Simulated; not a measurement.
**In: energies, forces and stress near the listed structure**

How do energy, forces, pressure and gap of In change under further strains and shifts, swapped elements, distortions that keep the symmetry? Each case is one self-consistent run.

Method: DFT PBE, scalar-relativistic, plane waves, PAW.

2 further runs of the same task are left out: 1 that didn't finish, 1 set aside as unsound or not needed.

### Step 1. Starting point

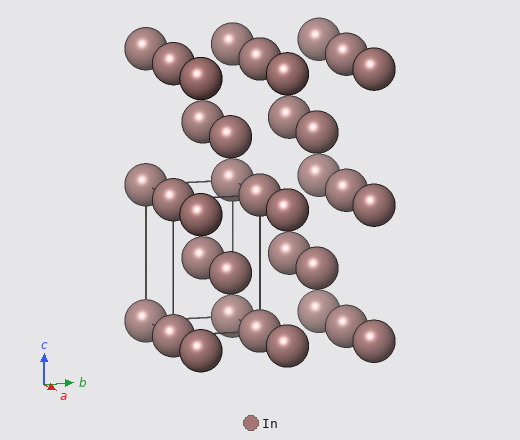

Start, viewed slightly off an axis; indium brown. 2×2×2 cells are drawn. Atoms on the faces are drawn again on the opposite ones. The cell drawn here is the conventional one.

As a file:

```
In
1.0
    -1.62615    1.62615    2.47395
     1.62615   -1.62615    2.47395
     1.62615    1.62615   -2.47395
In
1
Direct
  0.00000 0.00000 0.00000
```

The structure comes from the Crystallography Open Database.

### Step 2. One element swapped, cell strained: In → Tl, first probe

Against the listed cell: Tl takes all sites of In, and lengths are scaled by 1.013 as a first guess of the size; strain xx, yy, zz, yz, xz, xy = +5.4, +5.4, -0.6, +0.0, +0.0, +0.0 %.

The input, input.yaml:

```yaml
crystal:
  lattice:
    - [-1.7358365888, 1.7358365888, 2.4905035479]
    - [1.7358365888, -1.7358365888, 2.4905035479]
    - [1.7358365888, 1.7358365888, -2.4905035479]
  atoms:
    - { symbol: Tl, position: [0.0, 0.0, 0.0] }
basis:
  ecutwfc: 420
kpoints:
  mp_grid: { grid: [8, 8, 8] }
hamiltonian:
  xc: pbe
scf:
  occupations: { method: gaussian, width: 0.1 }
output:
  forces: true
  stress: true
  eigenvalues: true
```

The run is started by

```sh
$ dft run input.yaml --threads 1 --pin off --max-ram 1331MiB --backend cpu --events-out ev --progress --plain --runs-dir out
```

Log (excerpt; [...] marks lines left out):

```text
[...]
SCF converged after 6 iterations
Free energy (F): -11444.128846 eV
[...]
E sigma→0 (E₀):  -11444.126015 eV
Entropy (-TS):   -0.005663 eV (-5.663 meV/atom)
Fermi energy:    9.825516 eV
[...]
--- Forces (eV/Å), atoms counted from 1 ---
  atom   1  Tl    -0.00000000     0.00000000     0.00000000
[...]
--- Stress (GPa, compression-positive) ---
        0.709899      -0.000000      -0.000000
       -0.000000       0.709899       0.000000
       -0.000000      -0.000000       2.072991
  P = ⅓ Tr σ = 1.1643 GPa (11.643 kbar)
--- Band table (eV; the first three rows and the last of 59) ---
  k-point 0: bands = ["-1.8332", "-1.8100", "-1.8100", "-1.5898", "-1.5588", "0.0214", "19.6024", "19.6024", "19.6335", "20.6086", "23.5063"]
[...]
```

It took 3.8 s on 1 thread of an x86-64 CPU, shared host; peak memory 0.3 GiB.

### Step 3. One element swapped, cell strained: In → Tl

input.yaml: that of step 2 with these lines changed.

```diff
@@ -10,3 +10,3 @@
 kpoints:
-  mp_grid: { grid: [8, 8, 8] }
+  mp_grid: { grid: [16, 16, 16] }
 hamiltonian:
@@ -19 +19,2 @@
   eigenvalues: true
+  populations: true
```

The run is started by

```sh
$ dft run input.yaml --threads 1 --pin off --max-ram 1331MiB --backend cpu --events-out ev --progress --plain --runs-dir out
```

Log (excerpt; [...] marks lines left out):

```text
Warning: RAYON_NUM_THREADS=1 ignored (pool sized by the plan → 1); use --threads N
[...]
Pseudopotentials: kind: paw
Pseudopotential: Tl, paw, valence charge 13, recommended cutoff 420 eV (normal), Tl.paw
Functional definition: PBE
[...]
Crystal: 1 atoms, lattice volume = 30.017 Å³
Basis set: ecut = 420 eV, 577 PW (Γ), exchange–correlation on 48×48×48 points (8 copies of the dense FFT grid, shifted against one another)
Bands: 11, of which v1, the nominal top of the filled ones, is band 7 counted from 1 (6 counted from 0)
Symmetry: 16 space group operations
Space group: I4/mmm (ITA 139), of the structure as read, at distance tolerance 3.1e-5 Å
k-points: 349 of 4096
[...]
SCF iter   1: F=—  HF=-11444.130512 eV  |F-HF|=—  |Δ(HF+E_count)|=         —  Δρ=5.94e-4  dr2=1.19e-4  ethr=1.77e-3  ⟨swp⟩=5.3  Hψ=24263  notcnv=0
[...]
SCF iter   6: F=-11444.129984 eV  HF=-11444.129984 eV  |F-HF|=7.28e-9  |Δ(HF+E_count)|=   5.77e-8  Δρ=7.97e-6  dr2=1.53e-8  ethr=7.69e-10  ⟨swp⟩=5.0  Hψ=13173  notcnv=0
[...]
SCF converged after 6 iterations
Free energy (F): -11444.129984 eV
[...]
E sigma→0 (E₀):  -11444.128388 eV
Entropy (-TS):   -0.003193 eV (-3.193 meV/atom)
Fermi energy:    9.729288 eV
[...]
--- Forces (eV/Å), atoms counted from 1 ---
  atom   1  Tl     0.00000000     0.00000000     0.00000000
[...]
--- Stress (GPa, compression-positive) ---
        0.960004      -0.000000      -0.000000
       -0.000000       0.960004       0.000000
       -0.000000       0.000000       1.108597
  P = ⅓ Tr σ = 1.0095 GPa (10.095 kbar)
--- Band table (eV; the first three rows and the last of 349) ---
  k-point 0: bands = ["-1.8401", "-1.8123", "-1.8123", "-1.5913", "-1.5650", "0.0195", "19.5994", "19.5994", "19.6347", "20.6069", "23.5030"]
[...]
--- Löwdin populations: 1 site ---
  site symbol       q [e]
     0     Tl     12.9830
  spilling = 0.001307 (of n_electrons = 13.000000)
```

It took 17 s on 1 thread of an x86-64 CPU, shared host; peak memory 0.39 GiB.

By site:

```csv
atom,Löwdin electrons
Tl1,12.98
```

### Step 4. A change within a subgroup

Against the listed cell: strain xx, yy, zz, yz, xz, xy = -0.9, -1.1, -1.1, +0.8, -0.3, -1.0 %.

The input, input.yaml:

```yaml
crystal:
  lattice:
    - [-1.6347291945, 1.644248871, 2.4639747225]
    - [1.6194896625, -1.60372557, 2.4273213015]
    - [1.6022061945, 1.57120257, -2.4373383855]
  atoms:
    - { symbol: In, position: [0.0, 0.0, 0.0] }
basis:
  ecutwfc: 420
kpoints:
  mp_grid: { grid: [14, 14, 16] }
hamiltonian:
  xc: pbe
scf:
  occupations: { method: gaussian, width: 0.1 }
output:
  forces: true
  stress: true
  eigenvalues: true
  write_density: true
  write_potential: true
  elf: true
  volumetric_format: npy
```

The run is started by

```sh
$ dft run input.yaml --threads 1 --pin off --max-ram 1331MiB --backend cpu --events-out ev --progress --plain --runs-dir out
```

Log (excerpt; [...] marks lines left out):

```text
Warning: RAYON_NUM_THREADS=1 ignored (pool sized by the plan → 1); use --threads N
[...]
[... 1 set-up line as earlier in the session ...]
Pseudopotential: In, paw, valence charge 13, recommended cutoff 420 eV (normal), In.paw
[... 1 set-up line as earlier in the session ...]
[...]
Crystal: 1 atoms, lattice volume = 25.330 Å³
Basis set: ecut = 420 eV, 507 PW (Γ), exchange–correlation on 48×48×48 points (8 copies of the dense FFT grid, shifted against one another)
Bands: 11, of which v1, the nominal top of the filled ones, is band 7 counted from 1 (6 counted from 0)
Symmetry: 2 space group operations
Space group: P-1 (ITA 2), of the structure as read, at distance tolerance 2.9e-5 Å
k-points: 1572 of 3136
[...]
SCF iter   1: F=—  HF=-5597.824477 eV  |F-HF|=—  |Δ(HF+E_count)|=         —  Δρ=9.40e-4  dr2=1.87e-4  ethr=1.77e-3  ⟨swp⟩=5.0  Hψ=101988  notcnv=0
[...]
SCF iter   7: F=-5597.824074 eV  HF=-5597.824075 eV  |F-HF|=4.35e-8  |Δ(HF+E_count)|=   3.72e-7  Δρ=1.53e-5  dr2=3.45e-8  ethr=7.69e-10  ⟨swp⟩=7.8  Hψ=101018  notcnv=0
[...]
SCF converged after 7 iterations
Free energy (F): -5597.824074 eV
[...]
E sigma→0 (E₀):  -5597.822936 eV
Entropy (-TS):   -0.002278 eV (-2.278 meV/atom)
Fermi energy:    10.761001 eV
[...]
--- Forces (eV/Å), atoms counted from 1 ---
  atom   1  In     0.00000000     0.00000000     0.00000000
[...]
--- Stress (GPa, compression-positive) ---
        3.484055       0.204657       0.041742
        0.204657       3.593121      -0.001927
        0.041743      -0.001927       3.623608
  P = ⅓ Tr σ = 3.5669 GPa (35.669 kbar)
--- Band table (eV; the first three rows and the last of 1572) ---
  k-point 0: bands = ["-4.0294", "-3.9289", "-3.9056", "-3.8259", "-3.7137", "0.9488", "21.4020", "21.4996", "21.8934", "22.4219", "24.7704"]
[...]
```

It took 80 s on 1 thread of an x86-64 CPU, shared host; peak memory 0.69 GiB.

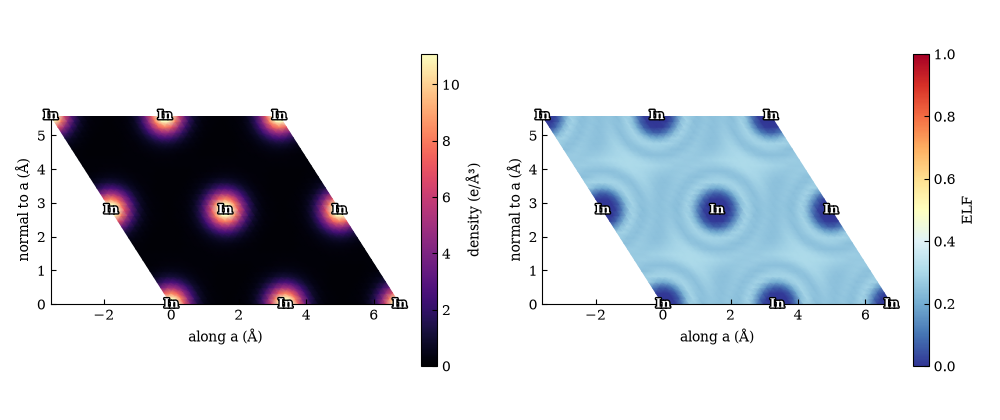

Density (left) and ELF (right) in a lattice plane of the grid's cell (edges 3.38 and 3.31 Å, at 0.000 of the third edge), which holds In. Only atoms in the plane are labelled; the density scale stops at 11.08 e/Å³. Both are smooth fields of the valence electrons: close to the nuclei they are not physical.

### Step 5. A distortion that keeps the symmetry

The change: strain xx, yy, zz, yz, xz, xy = -3.3, -3.3, -0.3, +0.0, +0.0, +0.0 %.

The input, input.yaml:

```yaml
crystal:
  lattice:
    - [-1.572389481, 1.572389481, 2.466379713]
    - [1.572389481, -1.572389481, 2.466379713]
    - [1.572389481, 1.572389481, -2.466379713]
  atoms:
    - { symbol: In, position: [0.0, 0.0, 0.0] }
basis:
  ecutwfc: 420
kpoints:
  mp_grid: { grid: [18, 18, 18] }
hamiltonian:
  xc: pbe
scf:
  occupations: { method: gaussian, width: 0.1 }
output:
  forces: true
  stress: true
  eigenvalues: true
```

The run is started by

```sh
$ dft run input.yaml --threads 1 --pin off --max-ram 1331MiB --backend cpu --events-out ev --progress --plain --runs-dir out
```

Log (excerpt; [...] marks lines left out):

```text
Warning: RAYON_NUM_THREADS=1 ignored (pool sized by the plan → 1); use --threads N
[...]
[... 3 set-up lines as earlier in the session ...]
[...]
Crystal: 1 atoms, lattice volume = 24.392 Å³
Basis set: ecut = 420 eV, 477 PW (Γ), exchange–correlation on 48×48×48 points (8 copies of the dense FFT grid, shifted against one another)
Bands: 11, of which v1, the nominal top of the filled ones, is band 7 counted from 1 (6 counted from 0)
[... 1 set-up line as earlier in the session ...]
Space group: I4/mmm (ITA 139), of the structure as read, at distance tolerance 2.9e-5 Å
k-points: 480 of 5832
[...]
SCF iter   1: F=—  HF=-5597.798156 eV  |F-HF|=—  |Δ(HF+E_count)|=         —  Δρ=8.77e-4  dr2=1.50e-4  ethr=1.77e-3  ⟨swp⟩=5.0  Hψ=31113  notcnv=0
[...]
SCF iter   7: F=-5597.797780 eV  HF=-5597.797780 eV  |F-HF|=4.00e-8  |Δ(HF+E_count)|=   3.18e-7  Δρ=1.53e-5  dr2=3.33e-8  ethr=7.69e-10  ⟨swp⟩=4.8  Hψ=21696  notcnv=0
[...]
SCF converged after 7 iterations
Free energy (F): -5597.797780 eV
[...]
E sigma→0 (E₀):  -5597.796972 eV
Entropy (-TS):   -0.001616 eV (-1.616 meV/atom)
Fermi energy:    11.305012 eV
[...]
--- Forces (eV/Å), atoms counted from 1 ---
  atom   1  In     0.00000000     0.00000000     0.00000000
[...]
--- Stress (GPa, compression-positive) ---
        5.814168      -0.000000      -0.000000
       -0.000000       5.814168       0.000000
       -0.000000       0.000000       5.360312
  P = ⅓ Tr σ = 5.6629 GPa (56.629 kbar)
--- Band table (eV; the first three rows and the last of 480) ---
  k-point 0: bands = ["-3.5695", "-3.3857", "-3.3857", "-3.3348", "-3.1595", "1.2323", "22.4637", "22.4637", "22.7302", "23.0445", "25.8712"]
[...]
```

It took 18 s on 1 thread of an x86-64 CPU, shared host; peak memory 0.43 GiB.

### Step 6. Changed: chi_scale 0.0

input.yaml: that of step 5 with these lines changed.

```diff
@@ -15,5 +15,6 @@
   occupations: { method: gaussian, width: 0.1 }
+  initial_density: { chi_scale: 0.0 }
 output:
   forces: true
+  eigenvalues: true
   stress: true
-  eigenvalues: true
```

The run is started by

```sh
$ dft run input.yaml --threads 1 --pin off --max-ram 1331MiB --backend cpu --events-out ev --progress --plain --runs-dir out
```

Log (excerpt; [...] marks lines left out):

```text
Warning: RAYON_NUM_THREADS=1 ignored (pool sized by the plan → 1); use --threads N
[...]
[... 3 set-up lines as earlier in the session ...]
[...]
Crystal: 1 atoms, lattice volume = 24.392 Å³
Basis set: ecut = 420 eV, 477 PW (Γ), exchange–correlation on 48×48×48 points (8 copies of the dense FFT grid, shifted against one another)
Bands: 11, of which v1, the nominal top of the filled ones, is band 7 counted from 1 (6 counted from 0)
[... 2 set-up lines as earlier in the session ...]
k-points: 480 of 5832
[...]
SCF iter   1: F=—  HF=-5597.825863 eV  |F-HF|=—  |Δ(HF+E_count)|=         —  Δρ=1.61e-2  dr2=8.14e-2  ethr=3.10e-3  ⟨swp⟩=5.0  Hψ=29741  notcnv=0
[...]
SCF iter   6: F=-5597.797780 eV  HF=-5597.797780 eV  |F-HF|=1.04e-10  |Δ(HF+E_count)|=   2.07e-8  Δρ=9.04e-7  dr2=1.11e-10  ethr=1.03e-10  ⟨swp⟩=1.6  Hψ=15903  notcnv=0
[...]
SCF converged after 6 iterations
Free energy (F): -5597.797780 eV
[...]
E sigma→0 (E₀):  -5597.796972 eV
Entropy (-TS):   -0.001616 eV (-1.616 meV/atom)
Fermi energy:    11.304983 eV
[...]
--- Forces (eV/Å), atoms counted from 1 ---
  atom   1  In     0.00000000     0.00000000     0.00000000
[...]
--- Stress (GPa, compression-positive) ---
        5.814321      -0.000000      -0.000000
       -0.000000       5.814321       0.000000
       -0.000000       0.000000       5.360414
  P = ⅓ Tr σ = 5.6630 GPa (56.630 kbar)
--- Band table (eV; the first three rows and the last of 480) ---
  k-point 0: bands = ["-3.5698", "-3.3861", "-3.3861", "-3.3352", "-3.1598", "1.2322", "22.4636", "22.4636", "22.7302", "23.0445", "25.8712"]
[...]
```

Run time: 20 s. Hardware: 1 thread of an x86-64 CPU, shared host; peak memory 0.41 GiB.

```csv
run,ending,energy change,pressure (GPa),gap (eV),force (eV/Å),cycles,time
step 5,converged,0,5.7,0.00,0.00,7,18 s
variant,converged,0.0 meV/atom,5.7,0.00,0.00,6,20 s
```

The changed start doesn't alter the result here (within 0.5 meV/atom). Cost: 6 SCF cycles against 7.

(Part 1 of 2 ends here.)
